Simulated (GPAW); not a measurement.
# CoNiO2 (P4/mmm) in GPAW: single point with PBE

Aim: the single point of CoNiO2 with PBE.

All numbers are computed with GPAW 26.7.0; they aren't measurements. Logs are shortened: lines on timing, memory, paths and dates and some standing lists are left out, and cuts for length are marked. The log counts tension as positive stress, the text compression.

## Step 1: The crystal as given

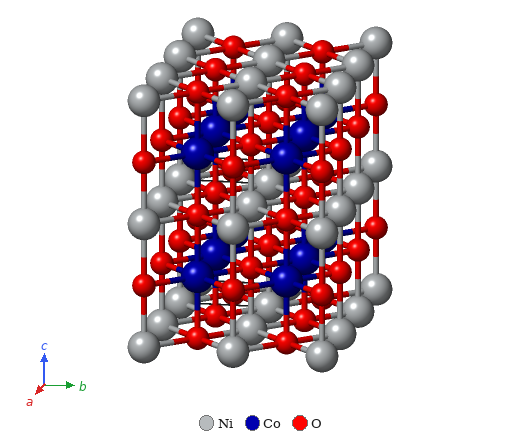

The structure, seen slightly off an axis (nickel light grey, cobalt blue, oxygen red).

The cell comes from a database or a generator and needn't be the stable form of this composition.

## Step 2: Single point, PBE, collinear spin, ferromagnetic start

Input file run.py:

```python
from ase import Atoms
from ase.dft.bandgap import bandgap
from ase.io import write
from ase.units import GPa
from gpaw import GPAW, PW

atoms = Atoms(['Ni', 'Co', 'O', 'O'],
              cell=[[3.014333, 0.0, 0.0],
                    [0.0, 3.014333, 0.0],
                    [0.0, 0.0, 4.222285]],
              scaled_positions=[[0.0, 0.0, 0.0],
                                [0.5, 0.5, 0.5],
                                [0.0, 0.0, 0.5],
                                [0.5, 0.5, 0.0]],
              pbc=True)
atoms.set_initial_magnetic_moments([2.0, 3.0, 0.0, 0.0])

calc = GPAW(mode=PW(600),
            xc='PBE',
            kpts={'size': (7, 7, 5), 'gamma': True},
            occupations={'name': 'fermi-dirac', 'width': 0.05},
            nbands=35,
            maxiter=120,
            txt='gpaw.txt')
atoms.calc = calc
energy = atoms.get_potential_energy()
forces = atoms.get_forces()
stress = atoms.get_stress()
calc.write('gs.gpw')
write('result.traj', atoms)
print(f'Energy: {energy:.6f} eV')
print('Forces (eV/A):')
print(forces.round(4))
print('Stress (GPa):', (stress / GPa).round(3))
print('Moments:', calc.get_magnetic_moments().round(3))
print('Fermi level:', round(calc.get_fermi_level(), 4), 'eV')
print(f'Gap: {bandgap(calc)[0]:.4f} eV, direct: {bandgap(calc, direct=True)[0]:.4f} eV')
```

Potentials or basis: GPAW PAW data sets (gpaw-data 1.2.1), pw.

Launch:

```
OMP_NUM_THREADS=1 python run.py
```

gpaw.txt:

```text
__  _  _
 | _ |_)|_||  |
 |__||  | ||/\| - 26.7.0

Input parameters:
  mode=PW(ecut=600.0),
  kpts=MonkhorstPack(size=(7, 7, 5), gamma=True),
  maxiter=120,
  nbands=35,
  occupations=Occupations(name='fermi-dirac', width=0.05),
  xc=XC(name='PBE')

Diagonalizing LCAO Hamiltonian
Converting LCAO to pw mode
   .------.
  /|      |
 * |      |
 | | Co   |
 O |      |
 | .------.
 |/  O   /
 Ni-----*

Atoms  # Å, Bohr magnetons
|   | symbol |        x |        y |        z |    initial magnetic moments |
|---|--------|----------|----------|----------|-----------------------------|
| 0 |     Ni | 0.000000 | 0.000000 | 0.000000 | ( 0.0000,  0.0000,  2.0000) |
| 1 |     Co | 1.507167 | 1.507167 | 2.111143 | ( 0.0000,  0.0000,  3.0000) |
| 2 |      O | 0.000000 | 0.000000 | 2.111143 | ( 0.0000,  0.0000,  0.0000) |
| 3 |      O | 1.507167 | 1.507167 | 0.000000 | ( 0.0000,  0.0000,  0.0000) |

Unit cell  # Å
| periodic |        x |        y |        z |  lengths |    angles |
|----------|----------|----------|----------|----------|-----------|
|      yes | 3.014333 | 0.000000 | 0.000000 | 3.014333 | 90.000000 |
|      yes | 0.000000 | 3.014333 | 0.000000 | 3.014333 | 90.000000 |
|      yes | 0.000000 | 0.000000 | 4.222285 | 4.222285 | 90.000000 |

Number of symmetries: 16
Symmetry operations  # r_c * U_cc + t_c -> r_c
|    | kind |            matrix            |
|----|------|------------------------------|
|  0 |  E   |  1, 0, 0,  0, 1, 0,  0, 0, 1 |
|  1 |  σ   |  1, 0, 0,  0, 1, 0,  0, 0,-1 |
|  2 |  σ   |  1, 0, 0,  0,-1, 0,  0, 0, 1 |
|  3 |  C2  |  1, 0, 0,  0,-1, 0,  0, 0,-1 |
|  4 |  σ   |  0, 1, 0,  1, 0, 0,  0, 0, 1 |
|  5 |  C2  |  0, 1, 0,  1, 0, 0,  0, 0,-1 |
|  6 |  C4  |  0, 1, 0, -1, 0, 0,  0, 0, 1 |
|  7 |  S4  |  0, 1, 0, -1, 0, 0,  0, 0,-1 |
|  8 |  C4  |  0,-1, 0,  1, 0, 0,  0, 0, 1 |
|  9 |  S4  |  0,-1, 0,  1, 0, 0,  0, 0,-1 |
| 10 |  σ   |  0,-1, 0, -1, 0, 0,  0, 0, 1 |
| 11 |  C2  |  0,-1, 0, -1, 0, 0,  0, 0,-1 |
| 12 |  σ   | -1, 0, 0,  0, 1, 0,  0, 0, 1 |
| 13 |  C2  | -1, 0, 0,  0, 1, 0,  0, 0,-1 |
| 14 |  C2  | -1, 0, 0,  0,-1, 0,  0, 0, 1 |
| 15 |  i   | -1, 0, 0,  0,-1, 0,  0, 0,-1 |

BZ-sampling:
  Number of BZ points: 245
  Number of IBZ points: 30

  Monkhorst-Pack size: [7, 7, 5]
  Monkhorst-Pack shift: [0, 0, 0]

K-points  # in reciprocal-cell coordinates
|     |                                coordinates |     weight |
|-----|--------------------------------------------|------------|
|   0 | (  0.00000000,   0.00000000,   0.00000000) | 0.00408163 |
|   1 | (  0.00000000,   0.00000000,   0.20000000) | 0.00816327 |
|   2 | (  0.00000000,   0.00000000,   0.40000000) | 0.00816327 |
|   3 | (  0.14285714,   0.00000000,   0.00000000) | 0.01632653 |
|   4 | (  0.14285714,   0.00000000,   0.20000000) | 0.03265306 |
|   5 | (  0.14285714,   0.00000000,   0.40000000) | 0.03265306 |
|   6 | (  0.14285714,   0.14285714,   0.00000000) | 0.01632653 |
|   7 | (  0.14285714,   0.14285714,   0.20000000) | 0.03265306 |
|   8 | (  0.14285714,   0.14285714,   0.40000000) | 0.03265306 |
|   9 | (  0.28571429,   0.00000000,   0.00000000) | 0.01632653 |
| ... |                                            |            |
|  29 | (  0.42857143,   0.42857143,   0.40000000) | 0.03265306 |

Plane wave coefficients: 1292
Cutoff: 600.0 eV

Spin-components: 2 (collinear spins)
Bands:           35
Projectors:      22
Spin-degeneracy: 1
Datatype:        complex128

Parallelization:
  kpt:    1
  domain: 1
  band:   1

Density:
  Valence electrons: 37.0
  Components: 2
  Grid points: [18 18 24]
  Charge: 0.0  # |e|

Potential:
  Grid points: [18 18 24]

species:
  Ni:
    name:    Nickel
    Z:       28.0
    valence: 16
    core:    12
    charge:  0.0  # [|e|]
    compensation charges:
      type: gauss
      rc: 0.36  # [Å]
      lmax: 2
    cutoffs:
      filter: 2.14  # [Å]
      core: 1.98  # [Å]
    projectors
    | kind |    occ | energy [eV] | rcut [Å] |
    |------|--------|-------------|----------|
    |   4s |  2.000 |      -5.642 |    1.164 |
    |   3p |  6.000 |     -71.394 |    1.207 |
    |   4p |  0.000 |      -1.226 |    1.207 |
    |   3d |  8.000 |      -8.875 |    1.138 |
    |    s |        |      21.570 |    1.164 |
    |    d |        |      18.337 |    1.138 |

    Using partial waves for Ni as LCAO basis

  Co:
    name:    Cobalt
    Z:       27.0
    valence: 9
    core:    18
    charge:  0.0  # [|e|]
    compensation charges:
      type: gauss
      rc: 0.32  # [Å]
      lmax: 2
    cutoffs:
      filter: 1.87  # [Å]
      core: 2.55  # [Å]
    projectors
    | kind |    occ | energy [eV] | rcut [Å] |
    |------|--------|-------------|----------|
    |   4s |  2.000 |      -5.469 |    1.005 |
    |   4p |  0.000 |      -1.277 |    1.058 |
    |   3d |  7.000 |      -8.205 |    1.005 |
    |    s |        |      21.742 |    1.005 |
    |    p |        |      25.934 |    1.058 |
    |    d |        |      19.007 |    1.005 |

    Using partial waves for Co as LCAO basis

  O:
    name:    Oxygen
    Z:       8.0
    valence: 6
    core:    2
    charge:  0.0  # [|e|]
    compensation charges:
      type: gauss
      rc: 0.21  # [Å]
      lmax: 2
    cutoffs:
      filter: 1.17  # [Å]
      core: 0.83  # [Å]
    projectors
    | kind |    occ | energy [eV] | rcut [Å] |
    |------|--------|-------------|----------|
    |   2s |  2.000 |     -23.961 |    0.688 |
    |   2p |  4.000 |      -9.029 |    0.598 |
    |    s |        |       3.251 |    0.688 |
    |    p |        |      18.182 |    0.598 |
    |    d |        |       0.000 |    0.619 |

    Using partial waves for O as LCAO basis

Reference energy: -83352.412955  # eV

eigensolver:
  PPCG
  Converge bands: occupied
  niter=2

density mixing:
  MSR1-Mixer
  Pratt-step length: 0.05
  Maximum mixing coefficient: 0.75
  Old densities: 10
  SVD Regularization: 0.005
  Good broyden scale: 1.0
  Trust region scale: 1.0
  Backstep threshold: 4.0
  History deletion threshold: 6.0
  Fourier metric: weight=20.0, sigma=0.015

occupation numbers:
  Fermi-Dirac:
    width: 0.0500  # eV

poisson solver:
  ecut: 4800.0  # eV

xc functional:
  name: PBE with 2 nearest neighbor stencil

convergence criteria:
- Maximum [total energy] change in last 3 cyles: 0.0005 eV / valence electron
- Maximum integral of absolute [dens]ity change: 0.0001 electrons / valence electron
- Maximum integral of absolute [eigenst]ate change: 4e-08 eV^2 / valence electron
maximum number of iterations: 120

SCF iterations
|iter     | |      energy | eigst |  dens |  magmom |
|---------|-|-------------|-------|-------|---------|
|iter:   1| |  -28.846202 | +0.17 |       |  +5.0029|
|iter:   2| |  -28.561730 | -1.73 | -0.71 |  +5.0028|
|iter:   3| |  -27.929879 | -2.96 | -0.69 |  +4.9967|
|iter:   4| |  -27.683815 | -2.48 | -0.93 |  +4.9862|
|iter:   5| |  -27.274193 | -2.41 | -0.86 |  +4.9358|
|iter:   6| |  -27.334130 | -3.28 | -1.18 |  +4.8526|
|iter:   7| |  -27.413272 | -2.98 | -1.23 |  +4.7132|
|iter:   8| |  -27.486806 | -3.53 | -1.49 |  +4.5943|
|iter:   9| |  -27.544497 | -3.24 | -1.62 |  +4.4217|
|iter:  10| |  -27.556440 | -3.75 | -1.89 |  +4.3113|
|iter:  11| |  -27.561483c| -4.03 | -1.97 |  +4.2503|
|iter:  12| |  -27.566478c| -3.99 | -2.00 |  +4.2362|
|iter:  13| |  -27.720154 | -3.18 | -2.03 |  +4.2424|
|iter:  14| |  -27.566291 | -3.24 | -1.31 |  +4.2915|
|iter:  15| |  -27.571226 | -4.36 | -2.47 |  +4.3026|
|iter:  16| |  -27.570832c| -4.76 | -2.36 |  +4.3464|
|iter:  17| |  -27.572271c| -4.84 | -2.75 |  +4.3593|
|iter:  18| |  -27.571395c| -4.77 | -2.63 |  +4.3917|
|iter:  19| |  -27.572368c| -5.17 | -3.02 |  +4.4109|
|iter:  20| |  -27.572431c| -5.97 | -2.89 |  +4.4076|
|iter:  21| |  -27.572843c| -5.51 | -3.26 |  +4.4176|
|iter:  22| |  -27.572942c| -6.15 | -3.61 |  +4.4286|
|iter:  23| |  -27.572889c| -7.01 | -3.78 |  +4.4275|
|iter:  24| |  -27.572914c| -7.92c| -4.19c|  +4.4285|

Converged in 24 steps
Energy contributions relative to reference atoms: (reference = -83352.412955)

Energy contributions:
  Kinetic:          48.361599
  Coulomb:         -41.606568
  Zero:              0.242787
  External:          0.000000
  Xc:              -34.547179
  Entropy:          -0.047107
  Spinorbit:         0.000000
  ----------------------------
  Free energy:     -27.596468
  Extrapolated:    -27.572914

dipole moment: (-14.518126, -14.518126, -20.338784)  # |e|*Ang

Total magnetic moment: (0.000000, 0.000000, 4.428525)

Local magnetic moments
|        x |        y |        z |
|----------|----------|----------|
| 0.000000 | 0.000000 | 1.507013 |  # Ni   0
| 0.000000 | 0.000000 | 2.293332 |  # Co   1
| 0.000000 | 0.000000 | 0.202884 |  # O    2
| 0.000000 | 0.000000 | 0.187638 |  # O    3

Fermi level: 8.107
Eigenvalues  # (at kpt = [0.000, 0.000, 0.000])
| band index |      eig [eV] | occ [0-1] |      eig [eV] | occ [0-1] |
|------------|---------------|-----------|---------------|-----------|
|          0 |       -56.662 |     1.000 |       -54.787 |     1.000 |
|        ... |               |           |               |           |
|         12 |         5.026 |     1.000 |         6.588 |     1.000 |
|         13 |         5.096 |     1.000 |         6.588 |     1.000 |
|         14 |         5.358 |     1.000 |         6.884 |     1.000 |
|         15 |         5.361 |     1.000 |         7.736 |     0.999 |
|         16 |         5.497 |     1.000 |         7.892 |     0.987 |
|         17 |         5.497 |     1.000 |         7.970 |     0.939 |
|         18 |         5.985 |     1.000 |         7.970 |     0.939 |
|         19 |         6.524 |     1.000 |         8.388 |     0.004 |
|         20 |         6.524 |     1.000 |         9.095 |     0.000 |
|         21 |         9.105 |     0.000 |         9.517 |     0.000 |
|         22 |        13.821 |     0.000 |        14.482 |     0.000 |
|         23 |        18.121 |     0.000 |        18.448 |     0.000 |
|         24 |        19.796 |     0.000 |        20.336 |     0.000 |
|         25 |        23.779 |     0.000 |        24.262 |     0.000 |
|         26 |        23.779 |     0.000 |        24.262 |     0.000 |
|         27 |        25.254 |     0.000 |        25.164 |     0.000 |
|        ... |               |           |               |           |
|         34 |        32.778 |     0.000 |        33.529 |     0.000 |

No gap
No difference between direct/indirect transitions

Forces  # eV/Ang
|        x |        y |       z |
|----------|----------|---------|
| -0.00000 | -0.00000 | 0.00000 |  # Ni   0
|  0.00000 |  0.00000 | 0.00000 |  # Co   1
|  0.00000 |  0.00000 | 0.00000 |  # O    2
| -0.00000 |  0.00000 | 0.00000 |  # O    3

Stress tensor  # eV/Ang^3
|        x |        y |        z |
|----------|----------|----------|
| 0.044950 | 0.000000 | 0.000000 |
| 0.000000 | 0.044950 | 0.000000 |
| 0.000000 | 0.000000 | 0.027136 |

# Writing to gs.gpw (mode='')
```

It took 90 s on 1 thread of Intel Xeon Platinum 8488C (Sapphire Rapids), shared host; peak memory 0.2 GiB.

What came out:

```yaml
Free_energy: -27.5965 eV
Pressure: -6.3 GPa
Band_gap_on_the_k_mesh: none (metal or under the smearing width)
Net_moment: 4.43 μB per cell
Site_moments: Ni +1.51; Co +2.29; O +0.20, +0.19 μB
```

Stress tensor (GPa, compression positive):
```
-7.20  0.00  0.00
 0.00 -7.20  0.00
 0.00  0.00 -4.35
```

Caveat: the cutoff is short for stress and forces, so pressures can be off by a GPa or more; the stock nickel data set gives pressures a few GPa off other programs; semilocal functionals often make such compounds metallic where correlation or magnetic order opens a gap, which also shifts bond lengths.
